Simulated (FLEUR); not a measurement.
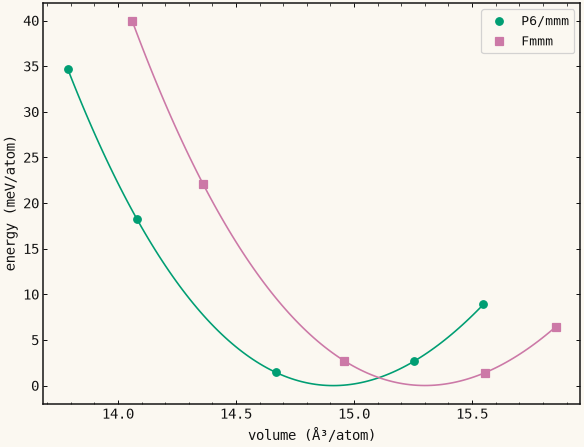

Plotted: energy against volume, with one curve for each structure, for Si. Each energy curve has its own zero, so the curves don't rank the structures.

Calculation (FLEUR MaX-R8.1 (later development tree)): all-electron LAPW DFT, no spin polarisation; energies at scaled volumes of the given cell, shape and fractions fixed, counted from the fit's minimum, third-order Birch-Murnaghan fit. Level: r2SCAN.

occupations Fermi–Dirac; smearing width 0.05 eV; potentials all electron.

Settings that differ: P6/mmm: k mesh 12×12×11; Fmmm: k mesh 8×8×8.

**Order the curves by fitted equilibrium volume, smallest first.**

P6/mmm 14.912, Fmmm 15.300 Å³/atom.

**Order the curves by fitted bulk modulus, smallest first.**

Fmmm 109.4, P6/mmm 113.5 GPa.

Note: the atomic fractions, and in a volume scan the shape, are frozen while scaling, which makes layered, chain and framework solids too stiff.

The computed values:

P6/mmm:
```tsv
volume (Å³/atom)	energy (meV/atom)
13.79	34.65
14.08	18.20
14.67	1.46
15.25	2.67
15.55	8.91
```

Fmmm:
```tsv
volume (Å³/atom)	energy (meV/atom)
14.06	39.94
14.36	22.13
14.96	2.71
15.56	1.43
15.86	6.46
```
